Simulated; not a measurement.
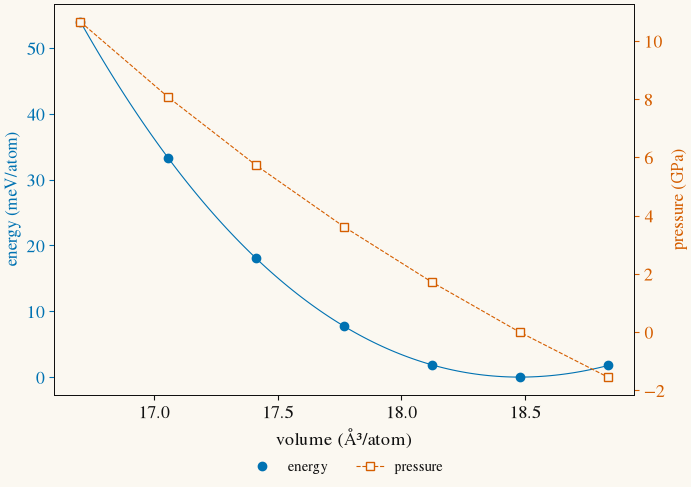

Method: plane-wave DFT, no spin polarisation; energies at scaled volumes of the given cell, shape and fractions fixed, counted from the fit's minimum, third-order Birch-Murnaghan fit. Level: PBE.

- k mesh: 7×7×6
- occupations: Fermi–Dirac
- smearing width: 0.05 eV
- potentials: NC
- wave cutoff: 1240 eV
- density cutoff: 4960 eV

Cell as given: a = 3.814 Å, b = 3.814 Å, c = 4.887 Å, α = 90.00°, β = 90.00°, γ = 90.00°; 4 atoms.

**Figure.** Energy and pressure against volume for SnO, space group P4/nmm (No. 129).

A third-order Birch–Murnaghan fit gives V0 = 18.48 Å³/atom, B0 = 84.6 GPa and B′ = 4.4. The energy is 53.94 meV/atom at volume 16.70 Å³/atom and 1.76 meV/atom at 18.84 Å³/atom; the lowest computed point is at volume 18.48 Å³/atom (0.00 meV/atom), and no other minimum shows. The pressure falls from 10.65 GPa at volume 16.70 Å³/atom to −1.55 GPa at 18.84 Å³/atom, and changes sign near 18.48 Å³/atom.

Keep in mind: the atomic fractions, and in a volume scan the shape, are frozen while scaling, which makes layered, chain and framework solids too stiff.

The PBE equation of state behind this (4 atoms in its input) took 3.8 min of wall time on 2 threads of Intel Xeon at 2.5 GHz (Skylake/Cascade Lake). The host was shared with other jobs. The program was a development build.
